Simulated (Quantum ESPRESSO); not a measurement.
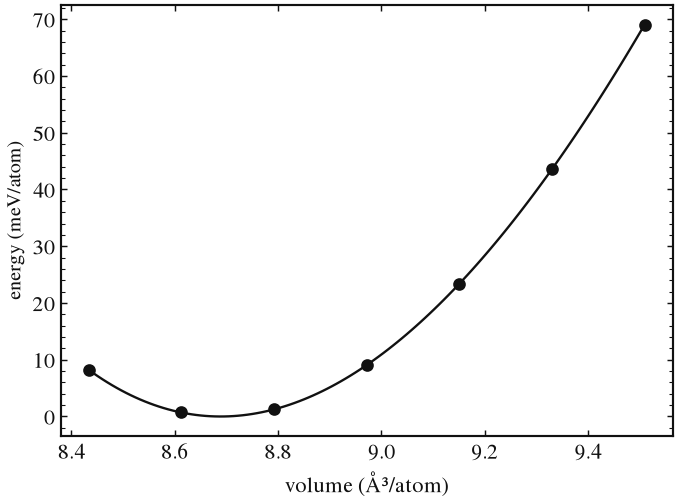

Plotted: energy against volume for B₂Ru, space group Pmmn (No. 59).

Cell as given: a = 2.865 Å, b = 4.645 Å, c = 4.045 Å, α = 90.00°, β = 90.00°, γ = 90.00°; 6 atoms.

Calculation (Quantum ESPRESSO 7.5): plane-wave DFT, no spin polarisation; energies at scaled volumes of the given cell, shape and fractions fixed, counted from the fit's minimum, third-order Birch-Murnaghan fit. Level: LDA.

```
       setting         value
        k mesh         9×6×7
   occupations   Fermi–Dirac
smearing width       0.05 eV
    potentials  GBRV 1.5 LDA
   wave cutoff      612.3 eV
density cutoff       4898 eV
```

Tabulate the plotted points.

| volume (Å³/atom) | energy (meV/atom) |
| --- | --- |
| 8.4335 | 8.25 |
| 8.6129 | 0.71 |
| 8.7923 | 1.25 |
| 8.9718 | 9.04 |
| 9.1512 | 23.38 |
| 9.3306 | 43.58 |
| 9.5101 | 69.07 |

Limits of the calculation: the atomic fractions, and in a volume scan the shape, are frozen while scaling, which makes layered, chain and framework solids too stiff.

Time and hardware: the LDA equation of state behind this (6 atoms in its input) took 7.2 min of wall time on 2 MPI ranks of Intel Xeon Platinum 8259CL (Skylake/Cascade Lake). Launch command: `OMP_NUM_THREADS=1 mpirun -n 2 pw.x -nk 2 -in pw.in > pw.out`. The host was shared with other jobs, which can slow a run.
